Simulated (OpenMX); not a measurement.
**A series of single points on LiF**

System: LiF (Fm-3m, 2 atoms in the cell).
Method: Kohn-Sham DFT of a periodic cell, PBE, OpenMX 2013 PBE set, no spin polarisation (OpenMX 3.8.5).

The 7 runs differ only in the geometry, by an even scaling of the cell at fixed fractional positions. The structure derives from an entry of the Crystallography Open Database.

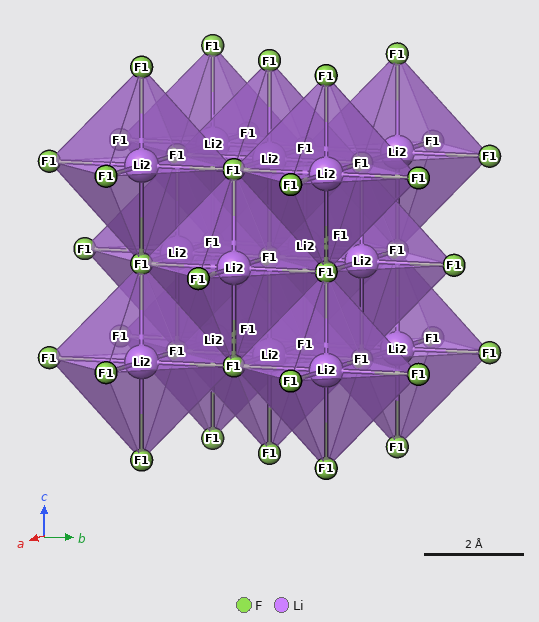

Figure 1. The structure of run 4 (polyhedral view of the cell 4 times as large as that of the calculation, set on its symmetry axes, seen slightly off an axis; polyhedra are completed across the faces of the cell; atoms are numbered from 1 in the order of the input).

## Input of run 4
```
System.CurrrentDirectory             ./
System.Name                          LiF
DATA.PATH                            ./DFT_DATA13
level.of.stdout                      1
level.of.fileout                     0
Species.Number                       2
<Definition.of.Atomic.Species
  F   F6.0-s2p2d1            F_PBE13
  Li  Li8.0-s3p2             Li_PBE13
Definition.of.Atomic.Species>

Atoms.Number                         2
Atoms.SpeciesAndCoordinates.Unit     FRAC
<Atoms.SpeciesAndCoordinates
    1  F     0.5000000000    0.5000000000    0.5000000000   3.500  3.500
    2  Li    0.0000000000    0.0000000000    0.0000000000   1.500  1.500
Atoms.SpeciesAndCoordinates>

Atoms.UnitVectors.Unit               Ang
<Atoms.UnitVectors
     0.0000000000    2.0140000000    2.0140000000
     2.0140000000    0.0000000000    2.0140000000
     2.0140000000    2.0140000000    0.0000000000
Atoms.UnitVectors>

scf.XcType                           GGA-PBE
scf.SpinPolarization                 off
scf.ElectronicTemperature            580.226
scf.energycutoff                     350.0
scf.maxIter                          100
scf.EigenvalueSolver                 band
scf.Kgrid                            11 11 11
scf.Mixing.Type                      rmm-diisk
scf.Init.Mixing.Weight               0.05
scf.Min.Mixing.Weight                0.001
scf.Max.Mixing.Weight                0.3
scf.Mixing.History                   25
scf.Mixing.StartPulay                8
scf.criterion                        1.0e-8
scf.stress.tensor                    on
MD.Type                              nomd
```

Command:
```bash
openmx LiF.dat -nt 1 > LiF.std
```

Run 3 has the same physical settings and fractional positions; its lattice vectors (Å) are:
```
   0.000000    2.000483    2.000483
   2.000483    0.000000    2.000483
   2.000483    2.000483    0.000000
```

## Results, with one run withheld

```csv
run,volume per atom (Å³),"free energy per atom, from the lowest run given (meV)",gap on the mesh (eV)
1,7.679,20.59,9.57
2,7.842,12.91,9.37
3,8.006,?,?
4,8.169,3.31,8.99
5,8.333,0.90,8.82
6,8.496,0.00,8.65
7,8.659,0.39,8.50
```

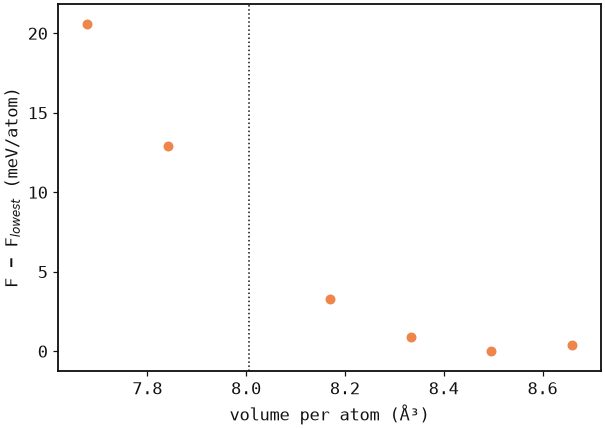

Figure 2. Free energy per atom of the runs given; the dotted line marks run 3.

Fit the runs given and predict run 3.

A cubic polynomial in V^(−2/3) (the Birch–Murnaghan form), fitted to the 6 runs given, misses them by at most 0.03 meV per atom. With x = V^(−2/3) − 0.24624 Å⁻², it reads F = 2.9975 + 907.05 x + 68647 x² + 55876 x³ (meV per atom). At run 3 it gives 7.20 meV per atom, and the run itself gives 7.25. The fit has its minimum at 8.528 Å³ per atom, where V d²F/dV² gives 64.7 GPa: the bulk modulus at this level, since symmetry fixes the shape and the positions. The gap on the mesh goes, without turning, from 9.57 eV in run 1 to 8.50 eV in run 7; run 3 has 9.17 eV. These are gaps of this functional on this mesh, which can miss the band edges; they aren't the measured gap.

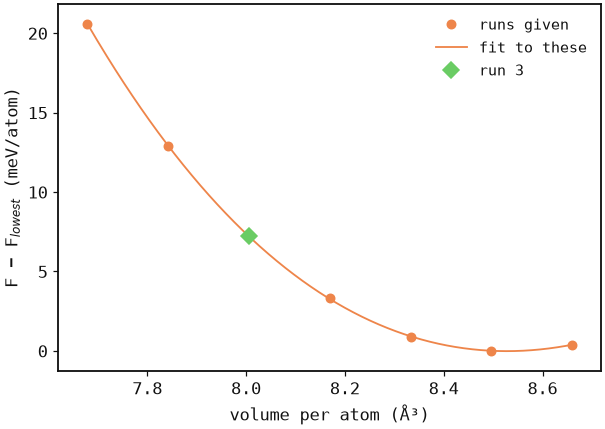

Figure 3. The fit and the withheld run.

## Some lines of the output (run 3)
```
[...]
  Cell_Volume =    108.051544056796 (Bohr^3)
        Total energy (Hartree) at MD = 1
   kloop=0
   kloop=1
   kloop=665
```

Notes: With a small basis of atomic orbitals these values can differ much from converged plane-wave results.

Timing: 7 timed runs behind this (PBE single point; inputs of 2 atoms) took 72 to 88 s of wall time each (median 80 s), on one thread of Arm Neoverse V2. The hosts were shared with other jobs.
